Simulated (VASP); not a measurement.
Sn₄Pt: core levels calculation (part 2 of 4)

Continued. System: Sn₄Pt (Ccce, 20 atoms in the cell). Method: Kohn-Sham DFT of a periodic cell, PBEsol, VASP PAW PBE potentials, recommended, no spin polarisation (VASP 6.6.1); cutoff 520 eV, 6×6×3 k-mesh, methfessel-paxton of 0.1 eV. The structure derives from an entry of the Crystallography Open Database.

Geometry of the input (Å; fractional positions):
```
3.2130  -5.6905  0.0000
3.2130  5.6905  0.0000
0.0000  0.0000  12.7940
Pt 0.0000  0.0000  0.0000
Pt 0.0000  0.0000  0.5000
Pt 0.5000  0.5000  0.2500
Pt 0.5000  0.5000  0.7500
Sn 0.2020  0.4520  0.0865
Sn 0.2020  0.4520  0.5865
Sn 0.5480  0.7980  0.4135
Sn 0.5480  0.7980  0.9135
Sn 0.7020  0.9520  0.1635
Sn 0.7020  0.9520  0.6635
Sn 0.0480  0.2980  0.3365
Sn 0.0480  0.2980  0.8365
Sn 0.2980  0.0480  0.1635
Sn 0.2980  0.0480  0.6635
Sn 0.9520  0.7020  0.3365
Sn 0.9520  0.7020  0.8365
Sn 0.7980  0.5480  0.0865
Sn 0.7980  0.5480  0.5865
Sn 0.4520  0.2020  0.4135
Sn 0.4520  0.2020  0.9135
```

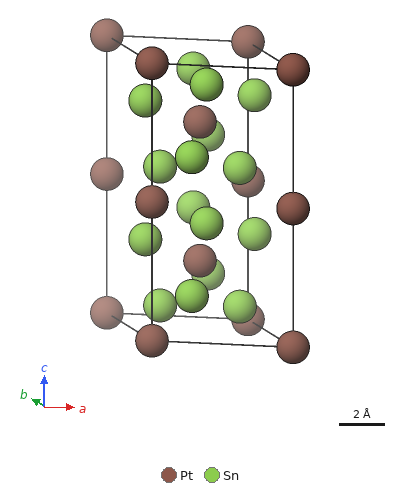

Figure 1. The structure as given in the input (spheres-only view of the cell of the calculation, seen slightly off an axis). An atom can appear more than once, as a periodic image.

### Parts of OUTCAR, continued
```
 the core state eigenenergies are
   1-  1s -78423.4263  2s -13793.4278  2p -11953.6393  3s  -3256.7722  3p  -2721.1806
       3d  -2141.8369  4s   -708.0472  4p   -531.2312  4d   -317.1850  4f    -79.3177
       5s    -97.2859  5p    -49.4283
   2-  1s -78389.6446  2s -13759.3115  2p -11919.5799  3s  -3223.1822  3p  -2687.6829
       3d  -2108.0545  4s   -683.5079  4p   -507.9540  4d   -295.0306  4f    -58.4452
       5s    -89.9623  5p    -44.0963
   3-  1s -78389.6483  2s -13759.3148  2p -11919.5832  3s  -3223.1863  3p  -2687.6871
       3d  -2108.0585  4s   -683.5133  4p   -507.9595  4d   -295.0362  4f    -58.4511
       5s    -89.9705  5p    -44.1057
   4-  1s -78389.6483  2s -13759.3148  2p -11919.5832  3s  -3223.1863  3p  -2687.6871
       3d  -2108.0585  4s   -683.5133  4p   -507.9595  4d   -295.0362  4f    -58.4511
       5s    -89.9705  5p    -44.1057
   5-  1s -28993.9028  2s  -4365.3976  2p  -3917.0194  3s   -831.5992  3p   -685.1470
       3d   -459.8638  4s   -120.4623  4p    -76.2349
   6-  1s -28993.8422  2s  -4365.3335  2p  -3916.9555  3s   -831.5341  3p   -685.0819
       3d   -459.7988  4s   -120.3942  4p    -76.1661
   7-  1s -28993.8422  2s  -4365.3335  2p  -3916.9555  3s   -831.5341  3p   -685.0819
       3d   -459.7988  4s   -120.3942  4p    -76.1661
   8-  1s -28993.9028  2s  -4365.3976  2p  -3917.0194  3s   -831.5992  3p   -685.1470
       3d   -459.8638  4s   -120.4623  4p    -76.2349
   9-  1s -28993.8817  2s  -4365.3770  2p  -3916.9987  3s   -831.5780  3p   -685.1258
       3d   -459.8427  4s   -120.4396  4p    -76.2118
  10-  1s -28993.8574  2s  -4365.3485  2p  -3916.9705  3s   -831.5494  3p   -685.0972
       3d   -459.8139  4s   -120.4104  4p    -76.1825
  11-  1s -28993.8574  2s  -4365.3485  2p  -3916.9705  3s   -831.5494  3p   -685.0972
       3d   -459.8139  4s   -120.4104  4p    -76.1825
  12-  1s -28993.8817  2s  -4365.3770  2p  -3916.9987  3s   -831.5780  3p   -685.1258
       3d   -459.8427  4s   -120.4396  4p    -76.2118
  13-  1s -28993.8817  2s  -4365.3770  2p  -3916.9987  3s   -831.5780  3p   -685.1258
       3d   -459.8427  4s   -120.4396  4p    -76.2118
  14-  1s -28993.8574  2s  -4365.3485  2p  -3916.9705  3s   -831.5494  3p   -685.0972
       3d   -459.8139  4s   -120.4104  4p    -76.1825
  15-  1s -28993.8574  2s  -4365.3485  2p  -3916.9705  3s   -831.5494  3p   -685.0972
       3d   -459.8139  4s   -120.4104  4p    -76.1825
  16-  1s -28993.8817  2s  -4365.3770  2p  -3916.9987  3s   -831.5780  3p   -685.1258
       3d   -459.8427  4s   -120.4396  4p    -76.2118
  17-  1s -28993.9028  2s  -4365.3976  2p  -3917.0194  3s   -831.5992  3p   -685.1470
       3d   -459.8638  4s   -120.4623  4p    -76.2349
  18-  1s -28993.8422  2s  -4365.3335  2p  -3916.9555  3s   -831.5341  3p   -685.0819
       3d   -459.7988  4s   -120.3942  4p    -76.1661
  19-  1s -28993.8422  2s  -4365.3335  2p  -3916.9555  3s   -831.5341  3p   -685.0819
       3d   -459.7988  4s   -120.3942  4p    -76.1661
  20-  1s -28993.9028  2s  -4365.3976  2p  -3917.0194  3s   -831.5992  3p   -685.1470
       3d   -459.8638  4s   -120.4623  4p    -76.2349

 E-fermi :   9.1329     XC(G=0): -11.1044     alpha+bet :-14.5542

 val. band max:        9.1213614651   @ k =   0.5000   0.5000   0.3333
 cond. band min:       9.1342966818   @ k =  -0.3333   0.1667   0.3333
 fundamental gap:      0.0129352167
 Fermi energy:         9.1328924313

 k-point     1 :       0.0000    0.0000    0.0000
  band No.  band energies     occupation
      1     -12.5441      2.00000
      2     -12.5352      2.00000
      3     -12.5328      2.00000
      4     -12.5081      2.00000
      5     -12.5025      2.00000
      6     -12.4939      2.00000
      7     -12.4901      2.00000
      8     -12.4863      2.00000
      9     -12.4845      2.00000
     10     -12.4741      2.00000
     11     -12.4709      2.00000
     12     -12.4702      2.00000
     13     -12.4663      2.00000
     14     -12.4561      2.00000
     15     -12.4484      2.00000
     16     -12.4445      2.00000
     17     -12.4432      2.00000
     18     -12.4384      2.00000
     19     -12.4352      2.00000
     20     -12.4313      2.00000
     21     -12.4208      2.00000
     22     -12.4187      2.00000
     23     -12.4181      2.00000
     24     -12.4160      2.00000
     25     -12.4128      2.00000
     26     -12.4119      2.00000
     27     -12.4031      2.00000
     28     -12.3957      2.00000
     29     -12.3953      2.00000
     30     -12.3922      2.00000
     31     -12.3862      2.00000
     32     -12.3832      2.00000
     33     -12.3798      2.00000
     34     -12.3781      2.00000
     35     -12.3758      2.00000
     36     -12.3739      2.00000
     37     -12.3695      2.00000
     38     -12.3651      2.00000
     39     -12.3650      2.00000
     40     -12.3550      2.00000
     41     -12.3517      2.00000
     42     -12.3471      2.00000
     43     -12.3453      2.00000
     44     -12.3373      2.00000
     45     -12.3351      2.00000
     46     -12.3329      2.00000
     47     -12.3311      2.00000
     48     -12.3288      2.00000
     49     -12.3269      2.00000
     50     -12.3252      2.00000
     51     -12.3162      2.00000
     52     -12.3152      2.00000
     53     -12.3148      2.00000
     54     -12.3142      2.00000
     55     -12.3030      2.00000
     56     -12.3006      2.00000
     57     -12.2944      2.00000
     58     -12.2930      2.00000
     59     -12.2886      2.00000
     60     -12.2847      2.00000
     61     -12.2842      2.00000
     62     -12.2811      2.00000
     63     -12.2791      2.00000
     64     -12.2741      2.00000
     65     -12.2732      2.00000
     66     -12.2703      2.00000
     67     -12.2649      2.00000
     68     -12.2634      2.00000
     69     -12.2522      2.00000
     70     -12.2466      2.00000
     71     -12.2455      2.00000
     72     -12.2436      2.00000
     73     -12.2389      2.00000
     74     -12.2320      2.00000
     75     -12.2262      2.00000
     76     -12.2207      2.00000
     77     -12.2156      2.00000
     78     -12.1971      2.00000
     79     -12.1962      2.00000
     80     -12.1821      2.00000
     81      -2.6734      2.00000
     82      -1.6875      2.00000
     83      -1.6417      2.00000
     84       0.7238      2.00000
     85       1.2965      2.00000
     86       1.3012      2.00000
     87       1.5052      2.00000
     88       1.5981      2.00000
     89       1.6659      2.00000
     90       1.7116      2.00000
     91       1.9362      2.00000
     92       2.0357      2.00000
     93       2.0731      2.00000
     94       2.0848      2.00000
     95       2.2590      2.00000
     96       2.6740      2.00000
     97       2.6846      2.00000
     98       2.8266      2.00000
     99       3.1482      2.00000
    100       3.3959      2.00000
    101       3.5424      2.00000
    102       3.7911      2.00000
    103       3.8133      2.00000
    104       3.9223      2.00000
    105       4.0980      2.00000
    106       4.1241      2.00000
    107       4.3512      2.00000
    108       4.7232      2.00000
    109       4.7367      2.00000
    110       4.8987      2.00000
    111       5.1528      2.00000
    112       5.1708      2.00000
    113       5.2979      2.00000
    114       5.3695      2.00000
    115       5.4058      2.00000
    116       5.5206      2.00000
    117       5.8017      2.00000
    118       5.9240      2.00000
    119       5.9894      2.00000
    120       6.0460      2.00000
    121       6.0639      2.00000
    122       6.3019      2.00000
    123       6.4323      2.00000
    124       6.5010      2.00000
    125       6.5061      2.00000
    126       6.5780      2.00000
    127       6.7073      2.00000
    128       6.7687      2.00000
    129       7.7167      2.00000
    130       7.8089      2.00000
    131       8.1186      2.00000
    132       8.4391      2.00000
    133       8.7433      2.00000
    134       8.8818      2.00221
    135       9.2107      0.03176
    136       9.3930     -0.00146
    137       9.9720     -0.00000
    138      11.5688      0.00000
    139      11.6426      0.00000
    140      11.7898      0.00000
    141      11.8202      0.00000
    142      11.9924      0.00000
    143      12.0881      0.00000
    144      12.2453      0.00000

 k-point     2 :       0.1667   -0.0000    0.0000
  band No.  band energies     occupation
      1     -12.5401      2.00000
      2     -12.5331      2.00000
      3     -12.5299      2.00000
      4     -12.5128      2.00000
      5     -12.5001      2.00000
      6     -12.4955      2.00000
      7     -12.4891      2.00000
      8     -12.4859      2.00000
      9     -12.4817      2.00000
     10     -12.4756      2.00000
     11     -12.4695      2.00000
     12     -12.4643      2.00000
     13     -12.4601      2.00000
     14     -12.4551      2.00000
     15     -12.4522      2.00000
     16     -12.4441      2.00000
     17     -12.4420      2.00000
     18     -12.4377      2.00000
     19     -12.4349      2.00000
     20     -12.4294      2.00000
     21     -12.4256      2.00000
     22     -12.4232      2.00000
     23     -12.4208      2.00000
     24     -12.4126      2.00000
     25     -12.4118      2.00000
     26     -12.4042      2.00000
     27     -12.4007      2.00000
     28     -12.3982      2.00000
     29     -12.3972      2.00000
     30     -12.3881      2.00000
     31     -12.3867      2.00000
     32     -12.3807      2.00000
     33     -12.3794      2.00000
     34     -12.3782      2.00000
     35     -12.3753      2.00000
     36     -12.3729      2.00000
     37     -12.3715      2.00000
     38     -12.3653      2.00000
     39     -12.3637      2.00000
     40     -12.3589      2.00000
     41     -12.3552      2.00000
     42     -12.3519      2.00000
     43     -12.3458      2.00000
     44     -12.3401      2.00000
     45     -12.3384      2.00000
     46     -12.3340      2.00000
     47     -12.3294      2.00000
     48     -12.3272      2.00000
     49     -12.3250      2.00000
     50     -12.3226      2.00000
     51     -12.3204      2.00000
     52     -12.3177      2.00000
     53     -12.3112      2.00000
     54     -12.3097      2.00000
     55     -12.3046      2.00000
     56     -12.3022      2.00000
     57     -12.2967      2.00000
     58     -12.2946      2.00000
     59     -12.2921      2.00000
     60     -12.2884      2.00000
     61     -12.2838      2.00000
     62     -12.2804      2.00000
     63     -12.2775      2.00000
     64     -12.2752      2.00000
     65     -12.2712      2.00000
     66     -12.2656      2.00000
     67     -12.2650      2.00000
     68     -12.2618      2.00000
     69     -12.2520      2.00000
     70     -12.2501      2.00000
     71     -12.2442      2.00000
     72     -12.2397      2.00000
     73     -12.2362      2.00000
     74     -12.2335      2.00000
     75     -12.2311      2.00000
     76     -12.2244      2.00000
     77     -12.2193      2.00000
     78     -12.1989      2.00000
     79     -12.1946      2.00000
     80     -12.1853      2.00000
     81      -2.5308      2.00000
     82      -1.5500      2.00000
     83      -1.5052      2.00000
     84       0.6277      2.00000
     85       0.8022      2.00000
     86       1.1603      2.00000
     87       1.2157      2.00000
     88       1.3364      2.00000
     89       1.4187      2.00000
     90       1.4852      2.00000
     91       1.6388      2.00000
     92       1.7146      2.00000
     93       2.0145      2.00000
     94       2.2142      2.00000
     95       2.3540      2.00000
     96       2.6469      2.00000
     97       2.8798      2.00000
     98       2.9759      2.00000
     99       3.3878      2.00000
    100       3.4899      2.00000
    101       3.5702      2.00000
    102       3.7253      2.00000
    103       3.8659      2.00000
    104       4.2147      2.00000
    105       4.2902      2.00000
    106       4.3148      2.00000
    107       4.5595      2.00000
    108       4.6569      2.00000
    109       4.6637      2.00000
    110       4.9389      2.00000
    111       4.9882      2.00000
    112       5.0641      2.00000
    113       5.3298      2.00000
    114       5.4645      2.00000
    115       5.6081      2.00000
    116       5.7262      2.00000
    117       5.7717      2.00000
    118       5.8558      2.00000
    119       5.9445      2.00000
    120       6.2904      2.00000
    121       6.3407      2.00000
    122       6.4533      2.00000
    123       6.5598      2.00000
    124       6.6802      2.00000
    125       6.6974      2.00000
    126       6.7455      2.00000
    127       6.8542      2.00000
    128       7.2375      2.00000
    129       7.8261      2.00000
    130       7.8385      2.00000
    131       7.9638      2.00000
    132       8.5425      2.00000
    133       8.9815      2.05407
    134       9.0631      1.91854
    135       9.4761     -0.00001
    136      10.1445     -0.00000
    137      10.7060     -0.00000
    138      10.8291     -0.00000
    139      10.9549     -0.00000
    140      11.0325     -0.00000
    141      11.2420      0.00000
    142      11.3698      0.00000
    143      11.6365      0.00000
    144      11.7680      0.00000

 k-point     3 :       0.3333   -0.0000    0.0000
  band No.  band energies     occupation
      1     -12.5322      2.00000
      2     -12.5288      2.00000
      3     -12.5248      2.00000
      4     -12.5148      2.00000
      5     -12.4983      2.00000
      6     -12.4958      2.00000
      7     -12.4865      2.00000
      8     -12.4824      2.00000
      9     -12.4754      2.00000
     10     -12.4738      2.00000
     11     -12.4682      2.00000
     12     -12.4635      2.00000
     13     -12.4577      2.00000
     14     -12.4514      2.00000
     15     -12.4492      2.00000
     16     -12.4470      2.00000
     17     -12.4405      2.00000
     18     -12.4379      2.00000
     19     -12.4345      2.00000
     20     -12.4310      2.00000
     21     -12.4259      2.00000
     22     -12.4224      2.00000
     23     -12.4198      2.00000
     24     -12.4129      2.00000
     25     -12.4094      2.00000
     26     -12.4068      2.00000
     27     -12.4018      2.00000
     28     -12.3956      2.00000
     29     -12.3939      2.00000
     30     -12.3919      2.00000
     31     -12.3881      2.00000
     32     -12.3831      2.00000
     33     -12.3819      2.00000
     34     -12.3768      2.00000
     35     -12.3754      2.00000
     36     -12.3698      2.00000
     37     -12.3693      2.00000
     38     -12.3680      2.00000
     39     -12.3641      2.00000
     40     -12.3595      2.00000
     41     -12.3563      2.00000
     42     -12.3480      2.00000
     43     -12.3454      2.00000
     44     -12.3423      2.00000
     45     -12.3403      2.00000
     46     -12.3377      2.00000
     47     -12.3304      2.00000
     48     -12.3280      2.00000
     49     -12.3269      2.00000
     50     -12.3222      2.00000
     51     -12.3192      2.00000
     52     -12.3149      2.00000
     53     -12.3126      2.00000
     54     -12.3105      2.00000
     55     -12.3066      2.00000
     56     -12.3029      2.00000
     57     -12.3002      2.00000
     58     -12.2967      2.00000
     59     -12.2931      2.00000
     60     -12.2892      2.00000
     61     -12.2831      2.00000
     62     -12.2824      2.00000
     63     -12.2781      2.00000
     64     -12.2734      2.00000
     65     -12.2701      2.00000
     66     -12.2642      2.00000
     67     -12.2621      2.00000
     68     -12.2598      2.00000
     69     -12.2532      2.00000
     70     -12.2488      2.00000
     71     -12.2472      2.00000
     72     -12.2460      2.00000
     73     -12.2377      2.00000
     74     -12.2328      2.00000
     75     -12.2313      2.00000
     76     -12.2280      2.00000
     77     -12.2198      2.00000
     78     -12.2072      2.00000
     79     -12.1947      2.00000
     80     -12.1904      2.00000
     81      -2.1053      2.00000
     82      -1.1433      2.00000
     83      -1.1012      2.00000
     84      -0.4587      2.00000
     85       0.3758      2.00000
     86       0.4041      2.00000
     87       0.9337      2.00000
     88       1.0165      2.00000
     89       1.1598      2.00000
     90       1.2498      2.00000
     91       1.3564      2.00000
     92       1.7015      2.00000
     93       2.0271      2.00000
     94       2.2797      2.00000
     95       2.4082      2.00000
     96       2.5636      2.00000
     97       2.9855      2.00000
     98       3.0186      2.00000
     99       3.3072      2.00000
    100       3.3382      2.00000
    101       3.3959      2.00000
    102       4.0372      2.00000
    103       4.2646      2.00000
    104       4.4443      2.00000
    105       4.4565      2.00000
    106       4.4960      2.00000
    107       4.6539      2.00000
    108       4.7557      2.00000
    109       4.8077      2.00000
    110       4.9201      2.00000
    111       5.0786      2.00000
    112       5.1985      2.00000
    113       5.2749      2.00000
    114       5.3827      2.00000
    115       5.6645      2.00000
    116       5.7386      2.00000
    117       6.0694      2.00000
    118       6.1704      2.00000
    119       6.3286      2.00000
    120       6.3939      2.00000
    121       6.5958      2.00000
    122       6.7515      2.00000
    123       6.8627      2.00000
    124       7.1657      2.00000
    125       7.2097      2.00000
    126       7.3158      2.00000
    127       7.5868      2.00000
    128       7.7893      2.00000
    129       8.0658      2.00000
    130       8.3832      2.00000
    131       8.4862      2.00000
    132       8.8504      2.00048
    133       9.0747      1.82376
    134       9.2856     -0.05289
    135       9.4719     -0.00002
    136       9.9220     -0.00000
    137      10.1603     -0.00000
    138      10.2699     -0.00000
    139      10.3668     -0.00000
    140      10.7901     -0.00000
    141      10.9299     -0.00000
    142      11.0231     -0.00000
    143      11.1394      0.00000
    144      11.2299      0.00000
```

Cost: the VASP run behind this (20 atoms in its input) took 15 min on 4 MPI ranks of Intel Xeon Platinum 8488C (Sapphire Rapids). Launch command: `mpirun -np 4 vasp_std > vasp.out`. The host was shared with other jobs, which can slow a run.
